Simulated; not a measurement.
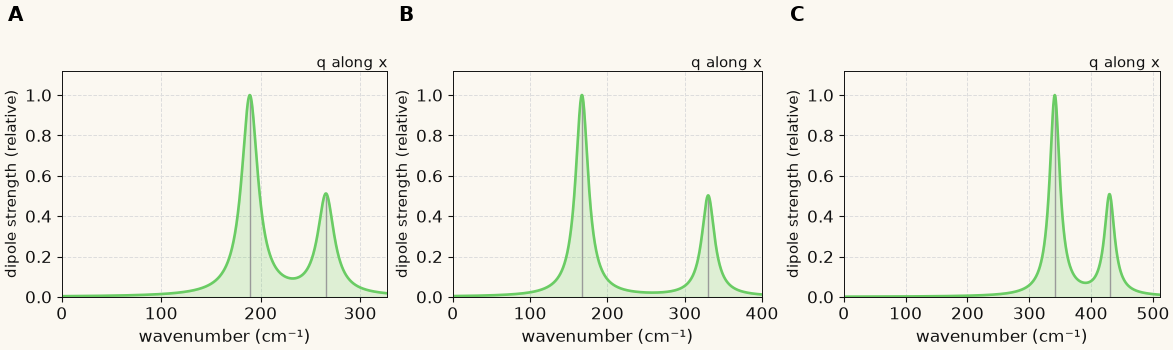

Each panel shows the polar optical modes, transverse and longitudinal, approaching the zone centre along x for one of these solids: CaSe, Fm-3m (No. 225), 24.8 Å³/atom; LiBr, Fm-3m (No. 225), 20.2 Å³/atom; MgS, F-43m (No. 216), 22.2 Å³/atom.

Method: optical phonons of an insulator on the approach to the zone centre along x, y and z with the field of polar modes, imaginary frequencies are negative; plane waves with PAW datasets. Level: PBEsol, no spin polarisation.

Which panel belongs to which solid?

Answer. A is CaSe (strongest line at 189.1, highest clear line at 265.7 cm⁻¹); B is LiBr (strongest line at 167.1, highest clear line at 330.4 cm⁻¹); C is MgS (strongest line at 341.2, highest clear line at 429.7 cm⁻¹).

Time and hardware: 3 timed runs behind this (PBEsol phonon) took 65 to 97 s of wall time each, on one thread (processor not recorded). The program was a development build.
